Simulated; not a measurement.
## Geometry relaxation, with input and output: Ba₆Ti₆O₁₉ (part 4 of 4)

The same run, continued: Ba₆Ti₆O₁₉ (defect cell, 31 atoms in the cell); DFT PBE, scalar-relativistic, plane waves, PAW, no spin polarisation; cutoff 420 eV, 2×2×2 k-mesh, Gaussian smearing of 0.02 eV. The structure derives from a Materials Project entry. It belongs to a series of runs on one base structure; here: O_i, charge +0, atoms relaxed at the host's cell.

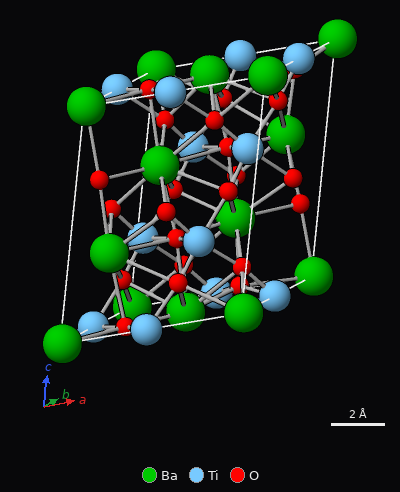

**Figure 1.** The geometry at step 12 of the log (ball-and-stick view of the cell of the calculation, seen slightly off an axis).

## Trajectory as extended XYZ, continued
```
31
Lattice="3.9725 0.0000 -5.8308 -3.9725 0.0000 -5.8308 0.0000 8.6713 -2.9154" Properties=species:S:1:pos:R:3:forces:R:3 step=9 energy=-61520.83665
Ba   -0.0212    5.6761   -5.8472    0.1360   0.1165   0.2354
Ba   -0.0275    2.8952   -2.9091    0.0627   0.0336  -0.0351
Ba   -0.0318    0.0068  -11.8297   -0.0193  -0.0769   0.3130
Ba    0.0101    5.6000  -11.6354   -0.1268  -0.0590  -0.0467
Ba    0.0170    2.9666   -8.7342   -0.0632  -0.1209  -0.1363
Ba   -0.0262    8.5877   -8.7536    0.0661   0.2383   0.1451
Ti    1.9883    5.7829   -8.6246    0.2628   0.1661   0.0229
Ti    1.9708    2.7979   -5.7380    0.1025  -0.4012   0.0786
Ti   -2.1366   -0.0104   -8.6552    0.0703   0.1502  -0.2275
Ti   -1.9718    5.7314   -8.6505   -0.3251  -0.0858  -0.2377
Ti   -1.9860    2.8063   -5.7317   -0.1165  -0.2385  -0.0049
Ti    1.9995   -0.0250   -8.6533    0.4794   0.4078   0.2703
O     1.9266    7.1772   -7.4237   -0.1924  -0.2353  -0.1919
O     1.9447    4.2201   -4.5364    0.0015   0.0658   0.0911
O    -2.1226    1.3859   -7.4120    0.0858   0.0288   0.0674
O    -1.8000    7.0824   -7.4697    0.2170  -0.1821  -0.1686
O    -1.9406    4.2202   -4.5388   -0.0236   0.0413   0.0370
O     2.0765    1.4229   -7.3834   -0.0937  -0.1760  -0.2414
O     1.9870    4.3732   -7.4288   -0.0685   0.0702  -0.0506
O     1.9721    1.4027   -4.5080   -0.0190   0.1740  -0.0412
O    -2.0130    7.2428  -10.4258    0.0519  -0.1549   0.2729
O    -1.9890    4.3271   -7.4473    0.0753   0.0995  -0.0476
O    -2.0091    1.4257   -4.4968    0.0668   0.1058   0.0334
O     2.0082    7.2662  -10.3405   -0.0999   0.0311  -0.0028
O     0.0245    5.6840   -8.9669   -0.0077   0.1971   0.2207
O    -0.0105    2.7871   -5.9820   -0.0758   0.0923  -0.0156
O    -0.0291    8.6715   -5.9350   -0.3570  -0.1021  -0.2118
O     0.0003    5.7980   -3.0186    0.0605  -0.1114  -0.0203
O    -0.0083    2.8573  -11.7576    0.0649   0.0890   0.0782
O    -0.1483    9.0519  -11.3904    0.1251  -0.3355  -0.2383
O     0.3604    8.0498  -12.3212   -0.3401   0.1720   0.0529
31
Lattice="3.9725 0.0000 -5.8308 -3.9725 0.0000 -5.8308 0.0000 8.6713 -2.9154" Properties=species:S:1:pos:R:3:forces:R:3 step=10 energy=-61520.86221
Ba    0.0066    5.6907   -5.7885   -0.1724   0.0008  -0.3678
Ba   -0.0141    2.9082   -2.9143   -0.0675   0.0704   0.0286
Ba   -0.0454   -0.0010  -11.7940    0.1786  -0.1578   0.0631
Ba   -0.0200    5.5831  -11.6532    0.1451   0.1431   0.0306
Ba    0.0027    2.9529   -8.7770    0.0631   0.1741   0.1944
Ba   -0.0152    8.6510   -8.7321   -0.1357  -0.3670  -0.0328
Ti    1.9912    5.7904   -8.6413   -0.3543  -0.0207   0.0078
Ti    1.9771    2.7753   -5.7380   -0.1579   0.0754  -0.1791
Ti   -2.1463   -0.0085   -8.6510    0.2912  -0.1700   0.2034
Ti   -1.9755    5.7222   -8.6745    0.2581   0.3175   0.2710
Ti   -1.9918    2.7965   -5.7313    0.1414   0.2028  -0.0577
Ti    2.0147   -0.0089   -8.6432    0.0002  -0.1125   0.0491
O     1.9153    7.1676   -7.4318   -0.0350   0.0488   0.0539
O     1.9473    4.2082   -4.5352    0.0332  -0.0526  -0.0503
O    -2.1247    1.3820   -7.4034   -0.0150  -0.0107   0.0075
O    -1.7849    7.0675   -7.4879    0.0282  -0.0308  -0.0904
O    -1.9468    4.2239   -4.5476   -0.0307  -0.0725  -0.0606
O     2.0842    1.4246   -7.3899   -0.0822  -0.0191   0.0098
O     1.9673    4.3749   -7.4547    0.1017  -0.0652   0.1052
O     1.9699    1.4021   -4.4965   -0.0048   0.1054  -0.0400
O    -2.0107    7.2408  -10.3980   -0.0900   0.1041  -0.1341
O    -1.9691    4.3292   -7.4646   -0.1004  -0.1407   0.0542
O    -2.0007    1.4347   -4.4793    0.0005   0.0330   0.0039
O     2.0072    7.2792  -10.3307    0.0090   0.0940  -0.0532
O     0.0266    5.7090   -8.9673    0.0846  -0.0158  -0.0476
O    -0.0156    2.7931   -5.9891    0.1210  -0.0415   0.0690
O    -0.0391    8.6617   -5.9469   -0.0934  -0.0052  -0.0775
O     0.0040    5.7757   -3.0301   -0.0360  -0.0173   0.0018
O    -0.0036    2.8524  -11.7489   -0.1180   0.0051   0.0344
O    -0.1549    9.0420  -11.3858    0.0645  -0.3114  -0.2828
O     0.3585    8.0411  -12.3192   -0.0269   0.2360   0.2870
31
Lattice="3.9725 0.0000 -5.8308 -3.9725 0.0000 -5.8308 0.0000 8.6713 -2.9154" Properties=species:S:1:pos:R:3:forces:R:3 step=11 energy=-61520.73838 accepted=F
Ba   -0.0169    5.6957   -5.8561   -0.0689   0.0097   0.1449
Ba   -0.0238    2.9186   -2.9019   -0.0175   0.0257   0.0242
Ba   -0.0048   -0.0276  -11.7541   -0.0706   0.0489   0.1913
Ba    0.0021    5.6017  -11.6676    0.0057   0.0124   0.0240
Ba    0.0035    2.9384   -8.7856    0.0063   0.0552   0.0374
Ba   -0.0093    8.5719   -8.7560   -0.0831   0.1903  -0.0027
Ti    1.9551    5.7827   -8.6235    0.2469  -0.0363  -0.1695
Ti    1.9243    2.7950   -5.7346    0.5167   0.0424   0.0969
Ti   -2.1267   -0.0092   -8.6226   -1.0320  -0.3178  -0.0345
Ti   -2.0073    5.7124   -8.6901   -0.1773   0.0676   0.0014
Ti   -1.9801    2.8085   -5.7317   -0.4114   0.0195   0.0478
Ti    2.1024   -0.0036   -8.6164    0.2866   0.3790   0.1097
O     1.9255    7.1550   -7.3965    0.1466   0.1321   0.0399
O     1.9676    4.2450   -4.5268   -0.1420  -0.1424  -0.1685
O    -2.1393    1.3725   -7.3824    0.1630  -0.0510  -0.1720
O    -1.8078    7.0508   -7.5059    0.2715  -0.0381  -0.0552
O    -1.9502    4.2392   -4.5549    0.0400  -0.0045   0.0218
O     2.0523    1.4088   -7.4037   -0.0494   0.1405   0.1552
O     1.9710    4.3620   -7.4396   -0.0506   0.0041   0.0041
O     1.9151    1.4419   -4.4873    0.0117   0.1012  -0.2265
O    -2.0698    7.2520  -10.3612    0.1061  -0.1344  -0.0879
O    -1.9649    4.3169   -7.4759    0.0016  -0.0907   0.0740
O    -1.9849    1.4591   -4.4797    0.0790   0.0896  -0.0658
O     2.0488    7.2994  -10.3131    0.0572  -0.3428   0.3416
O     0.0620    5.7330   -8.9616   -0.0762  -0.0412  -0.0151
O    -0.0155    2.8115   -5.9961    0.0972  -0.0076  -0.0341
O    -0.0389    8.6427   -6.0123    0.1258   0.0374   0.0305
O     0.0120    5.7668   -3.0019   -0.0544  -0.0925  -0.0807
O    -0.0135    2.8571  -11.7465   -0.0193  -0.0311   0.0015
O    -0.2659    8.9920  -11.4798    1.0421   0.5251   0.4417
O     0.4924    8.0716  -12.2800   -0.9508  -0.5501  -0.6762
31
Lattice="3.9725 0.0000 -5.8308 -3.9725 0.0000 -5.8308 0.0000 8.6713 -2.9154" Properties=species:S:1:pos:R:3:forces:R:3 step=12 energy=-61520.90108
Ba   -0.0184    5.6963   -5.8330    0.0247  -0.0595   0.0193
Ba   -0.0226    2.9142   -2.9054    0.0287   0.0266  -0.0607
Ba   -0.0188   -0.0082  -11.7795   -0.0350  -0.0108   0.0721
Ba   -0.0022    5.5907  -11.6401   -0.0363  -0.0088  -0.0204
Ba    0.0074    2.9602   -8.7586   -0.0164  -0.0352   0.0093
Ba   -0.0212    8.6101   -8.7446    0.0184   0.0428  -0.0321
Ti    1.9730    5.7848   -8.6301    0.0484   0.0425  -0.0033
Ti    1.9634    2.7903   -5.7439    0.0159   0.0297   0.0396
Ti   -2.1344   -0.0159   -8.6415    0.0790  -0.0165  -0.0300
Ti   -1.9886    5.7236   -8.6711   -0.0909  -0.0107  -0.0421
Ti   -1.9875    2.8096   -5.7321   -0.0219   0.0373  -0.0160
Ti    2.0495   -0.0091   -8.6304   -0.3418  -0.0023  -0.0476
O     1.9054    7.1658   -7.4213    0.0478   0.0472   0.0396
O     1.9502    4.2209   -4.5403    0.0177   0.0644   0.0691
O    -2.1168    1.3764   -7.4046    0.0053  -0.0693  -0.0436
O    -1.7768    7.0627   -7.4972    0.0166  -0.0254  -0.0388
O    -1.9509    4.2282   -4.5454    0.0004   0.0168   0.0113
O     2.0638    1.4159   -7.3932    0.0567  -0.0267  -0.0489
O     1.9784    4.3723   -7.4339   -0.0145   0.0052  -0.0608
O     1.9522    1.4270   -4.5092    0.0194  -0.1179   0.0871
O    -2.0361    7.2376  -10.3934    0.0433   0.0607  -0.0443
O    -1.9816    4.3224   -7.4575    0.0137  -0.0090  -0.0042
O    -1.9905    1.4521   -4.4837   -0.0196  -0.0817   0.0402
O     2.0212    7.2818  -10.3171   -0.0111   0.0340  -0.0616
O     0.0365    5.7143   -8.9574    0.0142  -0.0554  -0.0241
O    -0.0057    2.8015   -5.9879   -0.1311   0.0167  -0.0365
O    -0.0404    8.6572   -5.9703   -0.0203   0.0287   0.0360
O     0.0010    5.7711   -3.0265    0.0468   0.0054   0.0387
O    -0.0095    2.8560  -11.7484    0.0917  -0.0271  -0.0235
O    -0.1670    9.0243  -11.4308   -0.0987   0.0528   0.1144
O     0.3816    8.0279  -12.3171    0.2489   0.0456   0.0618
31
Lattice="3.9725 0.0000 -5.8308 -3.9725 0.0000 -5.8308 0.0000 8.6713 -2.9154" Properties=species:S:1:pos:R:3:forces:R:3 step=13 energy=-61520.86659 accepted=F
Ba   -0.0282    5.7068   -5.8369   -0.0194  -0.0253  -0.0028
Ba   -0.0251    2.8981   -2.9082   -0.0177   0.0744   0.0331
Ba   -0.0311   -0.0037  -11.7691   -0.0716   0.1114  -0.3959
Ba   -0.0150    5.6223  -11.6343   -0.0364  -0.2380  -0.0025
Ba   -0.0023    2.9389   -8.7463   -0.0191   0.0323   0.0005
Ba   -0.0247    8.6208   -8.7424   -0.0488   0.0036   0.0179
Ti    1.9425    5.7827   -8.6251    0.1120   0.0023   0.0178
Ti    1.9478    2.7974   -5.7353    0.0556   0.0250   0.0033
Ti   -2.1476   -0.0188   -8.6439   -0.1322  -0.1386  -0.1023
Ti   -2.0328    5.7111   -8.6803    0.0685  -0.0150  -0.0388
Ti   -2.0021    2.8286   -5.7221   -0.0679   0.0337  -0.0179
Ti    2.0068    0.0092   -8.6221    0.5259  -0.0313  -0.0787
O     1.9214    7.1784   -7.4146   -0.0721   0.0165  -0.0064
O     1.9494    4.2286   -4.5267   -0.0066   0.0057   0.0135
O    -2.0932    1.3513   -7.4110    0.0531   0.1234   0.0842
O    -1.7375    7.0526   -7.5287    0.0188  -0.0486   0.0005
O    -1.9331    4.2397   -4.5395   -0.0060   0.0122   0.0280
O     2.0524    1.4318   -7.3791   -0.1000   0.0105  -0.0108
O     1.9855    4.3741   -7.4274    0.0025  -0.0165  -0.0036
O     1.9522    1.4295   -4.4938    0.0341   0.0164  -0.0340
O    -2.0269    7.2276  -10.4065   -0.0661  -0.0036   0.0344
O    -1.9840    4.3148   -7.4538    0.0017  -0.0305   0.0123
O    -1.9983    1.4620   -4.4753   -0.0057  -0.0210   0.0130
O     2.0082    7.2928  -10.3252   -0.0146  -0.0216   0.0059
O     0.0753    5.6820   -8.9630   -0.1156   0.0778   0.0369
O    -0.0093    2.8090   -5.9833    0.0408   0.0019   0.0122
O    -0.0562    8.6832   -5.9600    0.0448  -0.0465   0.0551
O     0.0219    5.7945   -3.0043   -0.0316  -0.0843  -0.0834
O     0.0032    2.8625  -11.7399   -0.0194  -0.0261  -0.0377
O    -0.1457    8.9524  -11.4540   -0.0171   0.0755  -0.1148
O     0.4407    8.0014  -12.3933   -0.0900   0.1244   0.5617
31
Lattice="3.9725 0.0000 -5.8308 -3.9725 0.0000 -5.8308 0.0000 8.6713 -2.9154" Properties=species:S:1:pos:R:3:forces:R:3 step=14 energy=-61520.91078
Ba   -0.0196    5.6894   -5.8362   -0.0091   0.0201   0.0048
Ba   -0.0222    2.9146   -2.9119    0.0015  -0.0134  -0.0037
Ba   -0.0221   -0.0112  -11.7736   -0.0103   0.0165  -0.0204
Ba   -0.0065    5.5939  -11.6451   -0.0040   0.0059   0.0030
Ba    0.0049    2.9580   -8.7554    0.0021  -0.0266   0.0176
Ba   -0.0234    8.6115   -8.7435   -0.0112   0.0276  -0.0125
Ti    1.9709    5.7905   -8.6318   -0.0315   0.0155  -0.0219
Ti    1.9619    2.7909   -5.7388    0.0158  -0.0769   0.0232
Ti   -2.1386   -0.0182   -8.6436   -0.0075  -0.0107  -0.0263
Ti   -1.9971    5.7195   -8.6767   -0.0180   0.0102  -0.0136
Ti   -1.9944    2.8123   -5.7303   -0.0138  -0.0148  -0.0013
Ti    2.0401   -0.0018   -8.6277    0.0011   0.0604  -0.0012
O     1.9154    7.1731   -7.4168    0.0213  -0.0153  -0.0218
O     1.9525    4.2251   -4.5337    0.0059  -0.0258  -0.0266
O    -2.1162    1.3694   -7.4060    0.0122  -0.0009   0.0102
O    -1.7718    7.0566   -7.5042   -0.0044  -0.0078  -0.0237
O    -1.9505    4.2319   -4.5453    0.0061  -0.0057  -0.0117
O     2.0658    1.4214   -7.3898    0.0008   0.0226   0.0142
O     1.9798    4.3745   -7.4406   -0.0053   0.0034   0.0097
O     1.9553    1.4214   -4.5016    0.0038   0.0513  -0.0491
O    -2.0351    7.2362  -10.3993    0.0233  -0.0193   0.0160
O    -1.9821    4.3182   -7.4597    0.0060  -0.0062   0.0064
O    -1.9959    1.4507   -4.4790   -0.0022  -0.0034  -0.0110
O     2.0199    7.2867  -10.3208    0.0045  -0.0462   0.0465
O     0.0440    5.7105   -8.9624    0.0354  -0.0137   0.0127
O    -0.0124    2.8017   -5.9868    0.0291   0.0219   0.0027
O    -0.0448    8.6610   -5.9673   -0.0012   0.0101   0.0089
O     0.0078    5.7727   -3.0246   -0.0080   0.0040   0.0085
O    -0.0052    2.8536  -11.7494   -0.0200   0.0089   0.0033
O    -0.1686    9.0171  -11.4253    0.0041  -0.0079   0.0143
O     0.4025    8.0306  -12.3181   -0.0267   0.0162   0.0425
31
Lattice="3.9725 0.0000 -5.8308 -3.9725 0.0000 -5.8308 0.0000 8.6713 -2.9154" Properties=species:S:1:pos:R:3:forces:R:3 step=15 energy=-61520.91248
Ba   -0.0251    5.6904   -5.8395    0.0060  -0.0018  -0.0020
Ba   -0.0219    2.9149   -2.9134   -0.0012  -0.0051  -0.0054
Ba   -0.0217   -0.0107  -11.7690    0.0059  -0.0089  -0.0222
Ba   -0.0102    5.5946  -11.6459   -0.0032  -0.0178  -0.0081
Ba    0.0042    2.9570   -8.7517   -0.0039   0.0168   0.0018
Ba   -0.0269    8.6131   -8.7437   -0.0097   0.0083   0.0133
Ti    1.9610    5.7912   -8.6356   -0.0015  -0.0093  -0.0021
Ti    1.9596    2.7872   -5.7384   -0.0050   0.0144  -0.0025
Ti   -2.1369   -0.0227   -8.6461   -0.0047   0.0072   0.0091
Ti   -2.0100    5.7188   -8.6810    0.0045  -0.0268  -0.0158
Ti   -2.0007    2.8109   -5.7321    0.0001   0.0132  -0.0011
Ti    2.0407    0.0032   -8.6237    0.0178   0.0119   0.0100
O     1.9200    7.1738   -7.4192   -0.0046   0.0185   0.0114
O     1.9565    4.2232   -4.5347   -0.0010  -0.0044  -0.0078
O    -2.1159    1.3664   -7.4051   -0.0036  -0.0002   0.0029
O    -1.7764    7.0565   -7.5115   -0.0071   0.0187   0.0109
O    -1.9498    4.2310   -4.5494    0.0035  -0.0040  -0.0010
O     2.0693    1.4261   -7.3877    0.0006  -0.0176  -0.0067
O     1.9819    4.3758   -7.4426    0.0023   0.0007   0.0016
O     1.9592    1.4206   -4.5037   -0.0005  -0.0032   0.0002
O    -2.0293    7.2323  -10.4012    0.0025  -0.0025  -0.0045
O    -1.9822    4.3181   -7.4610    0.0048  -0.0114   0.0049
O    -1.9964    1.4497   -4.4784    0.0017  -0.0124   0.0084
O     2.0235    7.2863  -10.3169   -0.0010   0.0116  -0.0062
O     0.0519    5.7084   -8.9615   -0.0065   0.0105   0.0067
O    -0.0068    2.8038   -5.9857   -0.0024  -0.0043   0.0006
O    -0.0440    8.6606   -5.9662   -0.0057   0.0037   0.0068
O     0.0120    5.7697   -3.0293    0.0055   0.0122   0.0055
O    -0.0021    2.8540  -11.7497    0.0043  -0.0039   0.0002
O    -0.1686    9.0230  -11.4147    0.0023  -0.0263  -0.0097
O     0.3994    8.0346  -12.3067   -0.0004   0.0122   0.0009
```

The PBE relaxation behind this (31 atoms in its input) needed 84 s of wall time on 8 threads of Arm Neoverse V2, with a peak memory of 1.5 GiB. Launch command: `dft run input.yaml --threads 8 --pin off --max-ram 16384MiB --backend cpu --events-out ev --progress --plain --runs-dir out`. The machine was shared, and the program was a development build.
